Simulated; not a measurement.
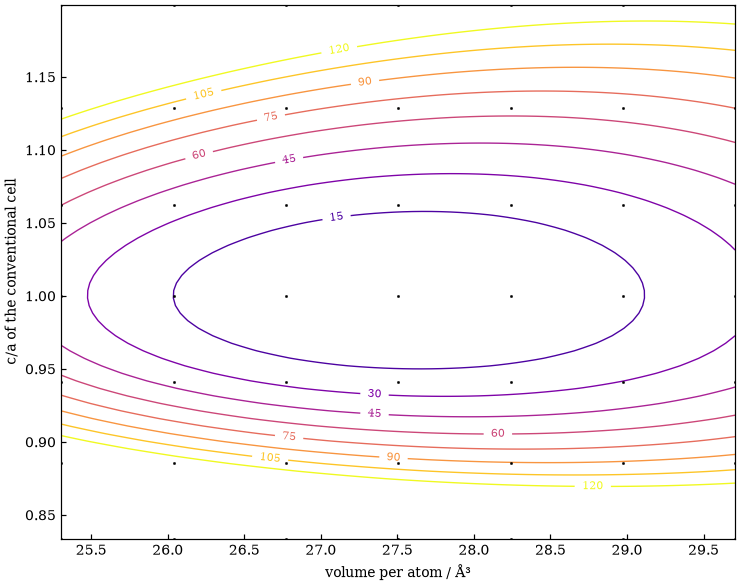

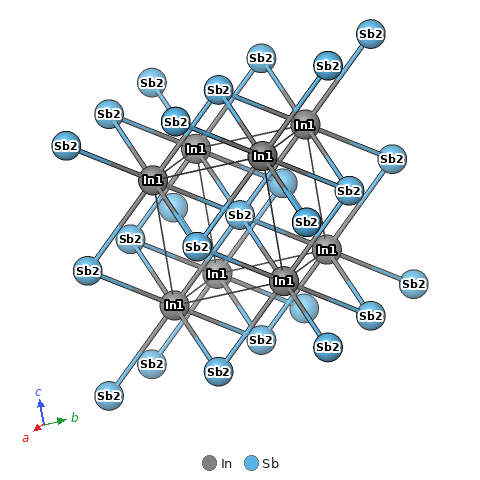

Energy landscape of InSb (Fm-3m, No. 225; 2 atoms in the cell). The energy is mapped over volume and the cell's shape. The first coordinate is: volume per atom; the second: c/a of the conventional cell. Nothing is relaxed (symmetry fixes all fractional coordinates). The scan uses a 7 × 7 grid. Points are written as (first, second). Energies: meV/atom, counted from the lowest grid point. The calculation used an electronic-structure code, DFT PBEsol, scalar-relativistic, plane waves, PAW. Settings: cutoff 420 eV, k-mesh 14×14×14, gaussian smearing 0.15 eV, no spin polarisation.

The picture shows contour lines labelled in meV/atom (none above 120), dots at the grid points. Between grid points the surface is interpolated. The second picture is the structure at the lowest point

Summarise what can be read from the map.

The lowest grid point is at (27.51 Å³, 1.000). It is the only kind of minimum in the scanned range. The highest grid point, (25.30 Å³, 0.834), lies 343 meV/atom above the lowest. Round the minimum the two coordinates are nearly uncoupled.

Grid values (meV/atom):

| c/a of the conventional cell ↓, volume per atom → | 25.30 | 26.04 | 26.77 | 27.51 | 28.24 | 28.97 | 29.71 |
| --- | --- | --- | --- | --- | --- | --- | --- |
| 1.200 | 243 | 201 | 171 | 150 | 137 | 131 | 131 |
| 1.129 | 131 | 100 | 80 | 69 | 65 | 67 | 75 |
| 1.062 | 60 | 37 | 23 | 18 | 19 | 27 | 39 |
| 1.000 | 36 | 15 | 3 | 0 | 3 | 13 | 27 |
| 0.941 | 65 | 41 | 27 | 22 | 23 | 30 | 43 |
| 0.886 | 163 | 131 | 109 | 96 | 91 | 91 | 98 |
| 0.834 | 343 | 296 | 261 | 235 | 218 | 208 | 204 |

Each point was launched as `dft run input.yaml --threads 1 --pin off --max-ram 2048MiB --backend cpu --events-out ev --progress --plain --runs-dir out`. Time for the 49 points that were run: 18 min on 1 thread of Arm Neoverse N1 (shared host).

PAW datasets: the set soft_1.
